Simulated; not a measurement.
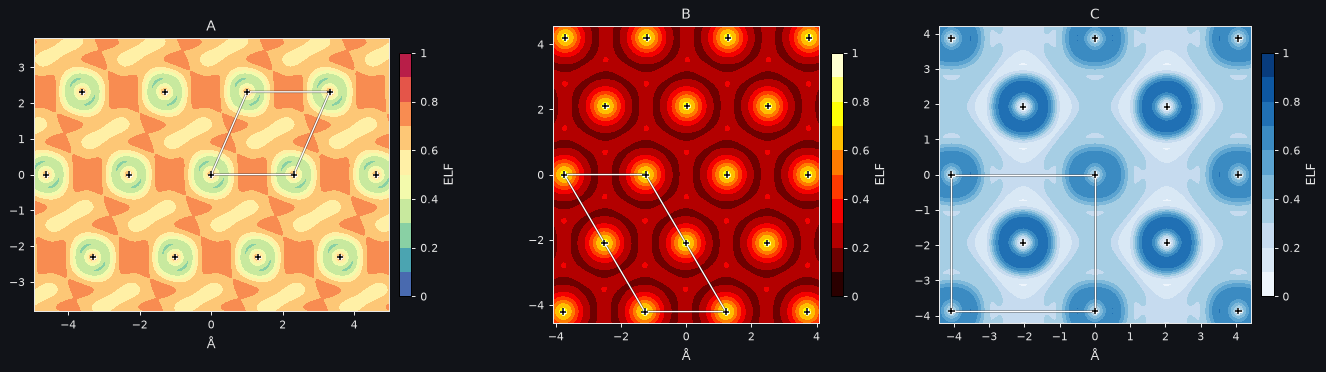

The ELF of 3 systems, each on a plane through atoms (crosses mark nuclei in the plane).

These are results of an electronic-structure code, Kohn-Sham DFT of a periodic cell, PBE, built-in PAW, not measurements.

System 1: NbIr, the (100) plane of the conventional cell. Space group Cmmm; computed pressure about 6 GPa in this cell.

```
CELL_PARAMETERS angstrom
2.82184 2.82184 0.00000
-2.87885 2.87885 0.00000
0.00000 0.00000 3.86100
ATOMIC_POSITIONS crystal
Ir 0.00000 0.00000 0.00000
Ir 0.50000 0.50000 0.00000
Nb 0.00000 0.50000 0.50000
Nb 0.50000 0.00000 0.50000
```

System 2: Ni, the (11̄0) plane of the cell of the magnetic structure. Space group P-1; a structure from a database of computed crystals, not necessarily the ambient phase; changed on purpose from its base cell (cell strained at random at fixed volume); computed pressure about 8 GPa in this cell; spin-polarised.

```yaml
crystal:
  lattice:
    - [3.40049, -1.74534, -1.74704]
    - [-0.00464, 1.73649, -1.74748]
    - [0.01655, 1.75725, 1.76824]
  atoms:
    - { symbol: Ni, position: [0.50000, 0.50000, 0.00000] }
    - { symbol: Ni, position: [0.00000, 0.00000, 0.00000] }
```

System 3: Si, the (001) plane of the conventional cell. Space group P-1; a cell that goes back to a database of computed crystals (as listed there, or changed since), not necessarily the ambient phase; computed pressure about 15 GPa in this cell.

```yaml
crystal:
  lattice:
    - [-1.69610, -0.02694, -1.56359]
    - [0.27246, 1.73736, -1.80911]
    - [0.38151, -1.90030, -1.97204]
  atoms:
    - { symbol: Si, position: [0.00000, 0.00000, 0.00000] }
```

**Which map belongs to which system?**

Panel A is system 3, Si: the plane holds Si. Si–Si (2.31 Å): the ELF peaks at about 0.80 between the atoms. Panel B is system 2, Ni: the plane holds Ni. Ni–Ni (2.45 Å): the ELF is about 0.25 at the midpoint: no shared electron pair shows on this line. Panel C is system 1, NbIr: the plane holds Ir and Nb. Nb–Ir (2.81 Å): the ELF is about 0.30 at the midpoint.

Timing: 3 timed runs behind this (PBE single point) needed 1.5 to 38 s of wall time each, on 1 to 2 threads of AMD EPYC 7R43 (Zen 3) or Intel Xeon at 2.3 GHz. Launch command of the longest: `dft run input.yaml --threads 1 --pin off --max-ram 3584MiB --backend cpu --events-out ev --progress --plain --runs-dir out`. The hosts were shared with other jobs. The program was a development build.
